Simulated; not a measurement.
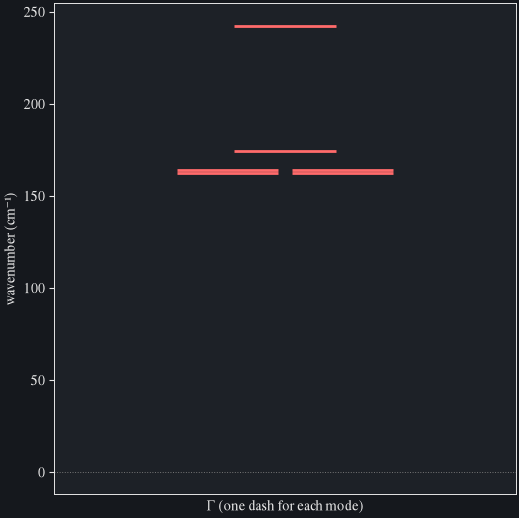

The picture above shows the zone-centre optical phonon frequencies (the three acoustic modes are left out) for SnSe₂, space group P-3m1 (No. 164).

Structure:
```
Sn Se
1.0
     3.72146    0.00000    0.00000
    -1.86073    3.22288    0.00000
     0.00000    0.00000    5.27780
Sn Se
1 2
Direct
  0.00000 0.00000 0.00000
  0.33333 0.66667 0.30100
  0.66667 0.33333 0.69900
```

Method: harmonic phonon frequencies at the zone centre with atoms at rest in the given cell, without the long-range term of polar modes, the three translations left out, imaginary frequencies are negative; plane waves with PAW datasets, Γ-centred k mesh. Level: PBEsol, no spin polarisation.

wave cutoff 420 eV; k mesh 12×12×8; occupations Fermi–Dirac; smearing width 0.15 eV; pressure 11 GPa; phonon method linear response.

This calculation gives: highest mode 242.4 cm⁻¹ and lowest optical mode 162.2 cm⁻¹.

Now the cell is compressed by 8.3 % in volume, to 19.35 Å³/atom, with shape and atoms relaxed (pressure 22 GPa against 11). What happens?

The highest mode rises from 242.4 to 261.8 cm⁻¹ (+8.0 %) and the lowest optical mode rises from 162.2 to 180.6 cm⁻¹ (+11 %). The shift of the highest mode amounts to a Grüneisen parameter of 0.89.

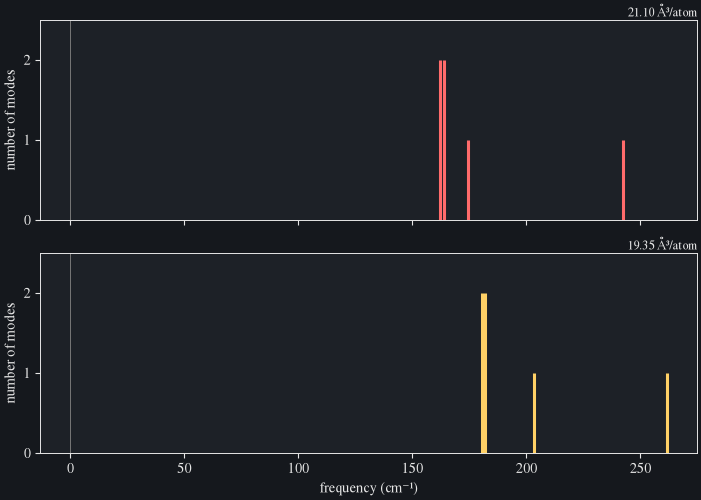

The two results together.

For both, limits of the calculation: metal sensitive to the k mesh.

Of two timed runs behind this (PBEsol phonon), the shorter took 3.7 min of wall time and the longer 4 min, on one thread of Intel Xeon Platinum 8259CL (Skylake/Cascade Lake). Launch command: `dft run input.yaml --threads 1 --pin off --max-ram 3072MiB --backend cpu --events-out ev --progress --plain --runs-dir out`. The hosts were shared, so the times are rough. The program was a development build.
